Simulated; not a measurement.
System: rocksalt RbCl, space group Fm-3m (No. 225), 2 atoms in the primitive cell, in a cell relaxed beforehand; cubic a = 6.548 Å. Here all lengths are changed by ±0.5 %, and the atoms are carried along without relaxing. Computed with an electronic-structure code: PBEsol, built-in PAW set, no spin polarisation, no spin-orbit coupling, 6×6×6 k mesh, 420 eV cutoff, fixed occupations.

Unstrained, the conduction levels that are followed lie 4.89 eV (Γ), 6.07 eV (X) and 7.64 eV (L) above the valence top at Γ.

**How will the band edges respond?**

For each 1 % of strain: −88 meV at Γ, +31 meV at X and −93 meV at L. Over dlnV = 3 % that gives deformation potentials of −2.9 eV at Γ, +1.0 eV at X and −3.1 eV at L, against the valence top.

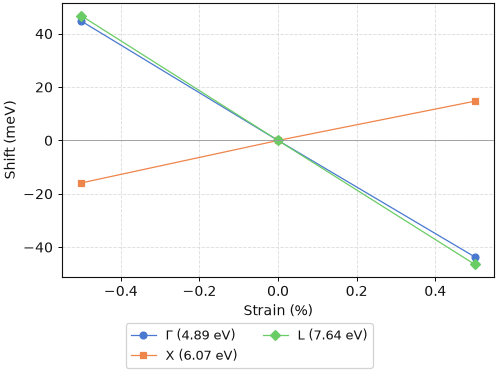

Shifts of the lowest conduction level at the points named, against the centre of the valence top at Γ (unstrained energies in the legend).

The PAW data sets were made with another functional. LDA, GGA and most meta-GGA functionals understate gaps.

Run times: 3 timed runs behind this (inputs of 2 atoms) needed 1.9 s of wall time each, on one thread of Arm Neoverse V1. Launch command: `dft run input.yaml --threads 1 --pin off --max-ram 3072MiB --backend cpu --events-out ev --progress --plain --runs-dir out`. The hosts were shared, so the times are rough. The program was a development build.
